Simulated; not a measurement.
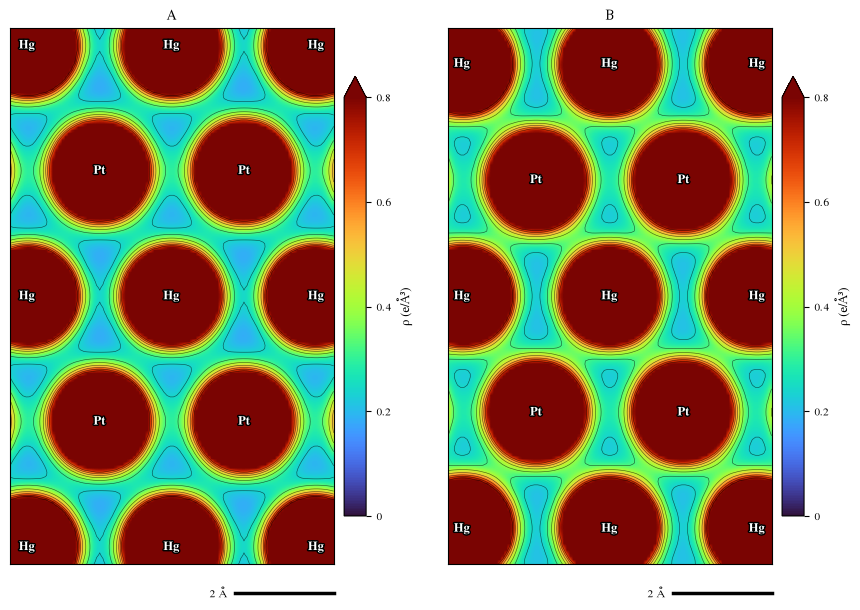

HgPt. The valence electron density of two cells that differ in size and shape, on the (101) plane of each (indices in the axes of the calculation cell), at one length scale and on one colour scale; one has 16.2 and the other 17.7 Å³ an atom.

These are results of DFT LDA, scalar-relativistic, plane waves, PAW, not measurements.

The larger cell:

```
CELL_PARAMETERS angstrom
2.92350 0.00000 0.00000
0.00000 2.92350 0.00000
0.00000 0.00000 4.14570
ATOMIC_POSITIONS crystal
Hg 0.00000 0.00000 0.00000
Pt 0.50000 0.50000 0.50000
```

The smaller cell: a = 2.983 Å, b = 2.983 Å, c = 3.634 Å, α = 90.00°, β = 90.00°, γ = 90.00°.

Which is the denser cell? Describe the effect of the change.

Panel B is the smaller cell, by 9 % in volume. From the larger cell to the smaller, Pt–Pt goes from 2.92 to 2.98 Å; Hg–Hg goes from 2.92 to 2.98 Å, and the density at its midpoint from 0.24 to 0.23 e/Å³; Hg–Pt goes from 2.93 to 2.78 Å, and the density at its midpoint from 0.27 to 0.35 e/Å³; the pressure goes from −9 to 8 GPa.

Of two timed runs behind this (LDA single point; inputs of 2 atoms), the shorter took 11 s of wall time and the longer 12 s, on one thread of Arm Neoverse V2. The hosts were shared, so the times are rough. The program was a development build.
